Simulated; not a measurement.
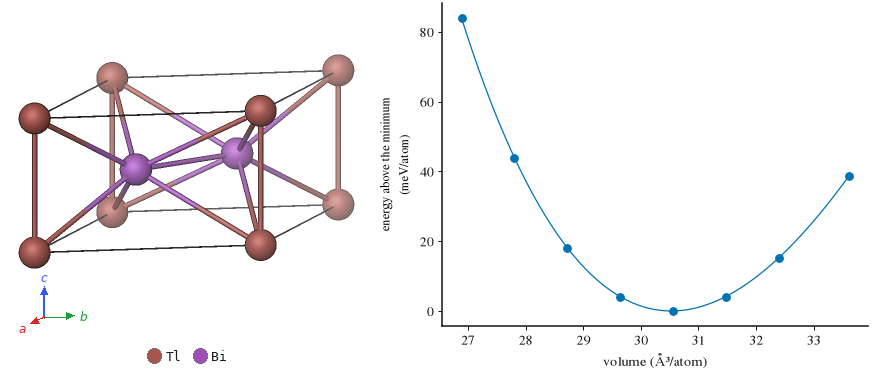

The plot gives the computed energy above the minimum against volume for TlBi₂, space group P6/mmm (No. 191). The conventional cell is drawn beside the plot.

Structure:
```yaml
crystal:
  lattice:
    - [5.62637, 0.00000, 0.00000]
    - [-2.81318, 4.87258, 0.00000]
    - [0.00000, 0.00000, 3.34380]
  atoms:
    - { symbol: Tl, position: [0.00000, 0.00000, 0.00000] }
    - { symbol: Bi, position: [0.66667, 0.33333, 0.50000] }
    - { symbol: Bi, position: [0.33333, 0.66667, 0.50000] }
```

How it was computed, with an electronic-structure code: third-order Birch-Murnaghan fit to density functional energies at scaled volumes of the given relaxed cell, shape and atoms relaxed at each volume (as far as symmetry leaves them free); energies count from the fitted minimum; plane waves with PAW datasets, Γ-centred k mesh. Level: PBEsol, no spin polarisation.

wave cutoff 420 eV; k mesh 12×12×12; occupations Gaussian; smearing width 0.1 eV.

Give the values behind the plot as a table.

```json
{"volume (Å³/atom)": "26.890", "energy above the minimum (meV/atom)": "83.9"}
{"volume (Å³/atom)": "27.807", "energy above the minimum (meV/atom)": "43.9"}
{"volume (Å³/atom)": "28.723", "energy above the minimum (meV/atom)": "18.1"}
{"volume (Å³/atom)": "29.640", "energy above the minimum (meV/atom)": "4.1"}
{"volume (Å³/atom)": "30.557", "energy above the minimum (meV/atom)": "0.0"}
{"volume (Å³/atom)": "31.473", "energy above the minimum (meV/atom)": "4.1"}
{"volume (Å³/atom)": "32.390", "energy above the minimum (meV/atom)": "15.2"}
{"volume (Å³/atom)": "33.612", "energy above the minimum (meV/atom)": "38.7"}
```

Wall times with 3 atoms in the input, where recorded: PBEsol fixed-volume relaxation (7 runs), 64 to 92 s each on one thread of Intel Xeon at 2.5 GHz (Skylake/Cascade Lake); PBEsol cell relaxation, 83 s on one thread of Arm Neoverse V1. Launch command of the longest: `dft run input.yaml --threads 1 --pin off --max-ram 2560MiB --backend cpu --events-out ev --progress --plain --runs-dir out`. Each time covers all that its run computed. The hosts were shared, and the program was a development build.
